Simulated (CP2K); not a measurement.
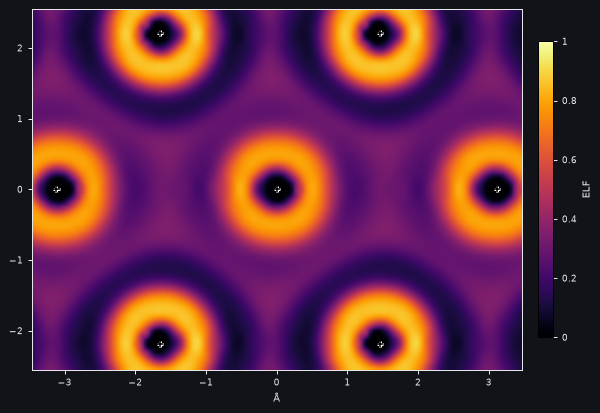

The electron localisation function on a plane through atoms (crosses mark nuclei in the plane).

All numbers below come from CP2K 2026.2, Kohn-Sham DFT of a periodic cell, PBEsol, GTH-PBE with UZH-TZVP basis.

Candidates:
A. Ti, a = 2.79 Å, b = 2.82 Å, c = 2.84 Å, α = 108.63°, β = 108.69°, γ = 109.10°. Space group P-1; changed on purpose from its base cell (cell strained at random at fixed volume); computed pressure about −7 GPa in this cell.
B. TiRh, a = 3.12 Å, b = 3.12 Å, c = 3.12 Å, α = 90.00°, β = 90.00°, γ = 90.00°. Space group P1; a structure from a database of computed crystals, not necessarily the ambient phase; changed on purpose from its base cell (atoms moved at random by about 0.05 A); not relaxed (largest force 0.4 eV/Å); computed pressure about −6 GPa in this cell.

Which system is this?

Candidate B: TiRh on the (11̄0) plane of the conventional cell, which holds Rh and Ti. Ti–Rh (2.66 Å): the ELF is about 0.25 at the midpoint; no shared electron pair shows on this line. Ti–Rh (2.76 Å): the ELF is about 0.25 at the midpoint (no localised pair shows between them).

Of two timed runs behind this (PBEsol single point), the shorter needed 2.5 min of wall time and the longer 2.8 min, on one thread of Arm Neoverse V2. Launch command of the longer: `OMP_NUM_THREADS=1 cp2k.psmp -i tirh_scf.inp -o tirh_scf.out`. The hosts were shared with other jobs, which can slow a run.
